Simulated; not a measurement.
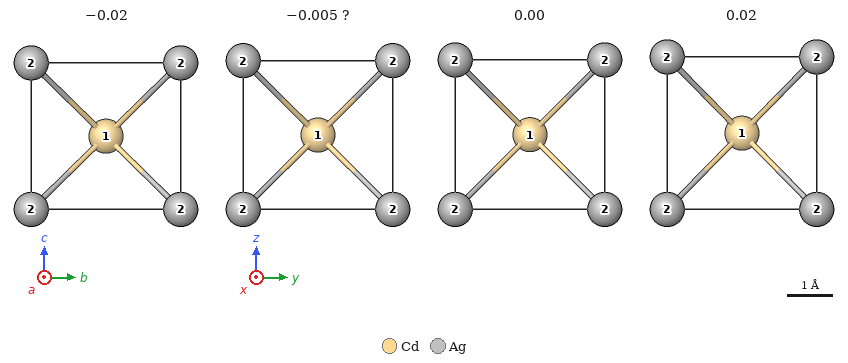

Energy scan for a crystal of CdAg (Pm-3m), in which the cell is strained along z alone, with the atoms kept at their fractional coordinates. x, y and z are the Cartesian axes of the input. Style: ball-and-stick. Shown: the cell of the calculation, along the a axis.

These are results of DFT PBE, scalar-relativistic, plane waves, PAW, not measurements. Settings: plane-wave cutoff 420 eV; k-point mesh 14 × 14 × 14; occupations gaussian; smearing width 0.15 eV; no spin polarisation. Energies (free energies at the smearing named) are counted from the cell as listed in its source, which wasn't relaxed.

```json
{"strain": "−0.0200", "energy change (meV/atom)": "12.4"}
{"strain": "−0.0150", "energy change (meV/atom)": "8.8"}
{"strain": "−0.0100", "energy change (meV/atom)": "5.5"}
{"strain": "−0.0050", "energy change (meV/atom)": "?"}
{"strain": "0.0000", "energy change (meV/atom)": "0.0"}
{"strain": "0.0050", "energy change (meV/atom)": "−2.3"}
{"strain": "0.0100", "energy change (meV/atom)": "−4.4"}
{"strain": "0.0150", "energy change (meV/atom)": "−6.1"}
{"strain": "0.0175", "energy change (meV/atom)": "−6.9"}
{"strain": "0.0200", "energy change (meV/atom)": "−7.7"}
```

Q: One row is withheld. What is its energy?

A: A straight line between the two neighbours gives 2.8 meV/atom. A cubic through the four nearest rows (−0.0150, −0.0100, 0.0000, 0.0050) gives, with Lagrange weights, (−0.1667)(8.8) + (0.6667)(5.5) + (0.6667)(0.0) + (−0.1667)(−2.3) = 2.6 meV/atom. The calculation gives 2.6 meV/atom, so the cubic is right to the digits shown and the straight line 0.2 meV/atom too high.

The whole profile:

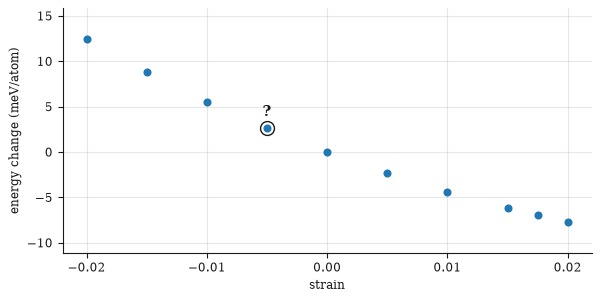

Time and hardware: 10 of the runs behind this (PBE single point; inputs of 2 atoms) took 2 to 4.4 s of wall time each (median 4.4 s), on one thread (processor not recorded). The program was a development build.
